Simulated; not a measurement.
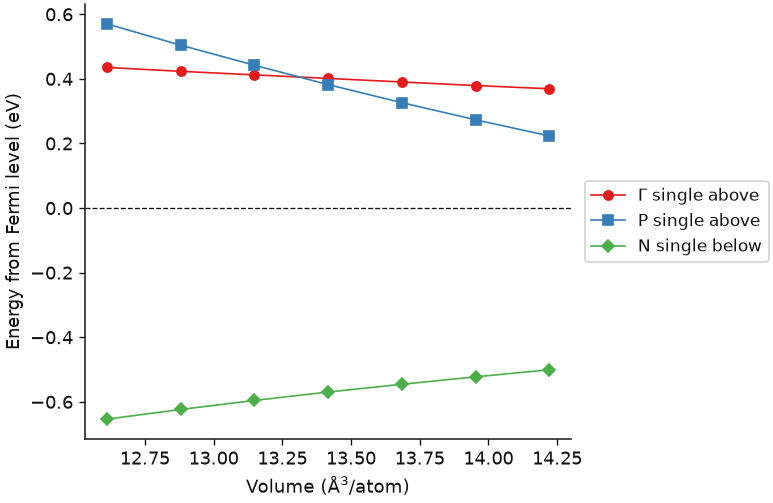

Levels at named k points against volume, from the Fermi level of each run. Each is named by its point, its degeneracy (spin aside) and its side of the Fermi level at the middle volume, where it is the nearest level on that side.

System: MoSi₂, space group I4/mmm (No. 139), 3 atoms in the primitive cell. The cell is scaled at fixed shape and fractional positions; at the middle volume, a = 3.200 Å, c = 7.861 Å (tetragonal axes). r2SCAN with D3(BJ) dispersion, built-in PAW, no spin polarisation, no spin-orbit coupling, 12×12×12 k mesh, 500 eV cutoff, Fermi-Dirac smearing of 0.05 eV.

### How does each level move against the Fermi level from 12.61 Å³/atom to 14.22 Å³/atom?

Γ single above goes from +0.43 to +0.37 eV, P single above goes from +0.57 to +0.22 eV and N single below goes from −0.65 to −0.50 eV.

### Does any of these levels cross the Fermi level?

No: each stays on its side over the whole range; the nearest approach is 0.22 eV.

| volume | Γ single above (eV) | P single above (eV) | N single below (eV) |
| --- | --- | --- | --- |
| 12.61 Å³/atom | 0.43 | 0.57 | −0.65 |
| 12.88 Å³/atom | 0.42 | 0.50 | −0.62 |
| 13.15 Å³/atom | 0.41 | 0.44 | −0.60 |
| 13.42 Å³/atom | 0.40 | 0.38 | −0.57 |
| 13.68 Å³/atom | 0.39 | 0.33 | −0.55 |
| 13.95 Å³/atom | 0.38 | 0.27 | −0.52 |
| 14.22 Å³/atom | 0.37 | 0.22 | −0.50 |

The PAW data sets were made with another functional. The Fermi level is that of this mesh and smearing. The pressure runs from 10 to −15 GPa along the series.

Timing: 7 timed runs behind this (r2SCAN+D3(BJ) single point; inputs of 3 atoms) needed 7 to 12 s of wall time each (median 7.5 s), on 2 threads of Arm Neoverse V1. Launch command: `dft run input.yaml --threads 2 --pin off --max-ram 5120MiB --backend cpu --events-out ev --progress --plain --runs-dir out`. The hosts were shared, and the program was a development build.
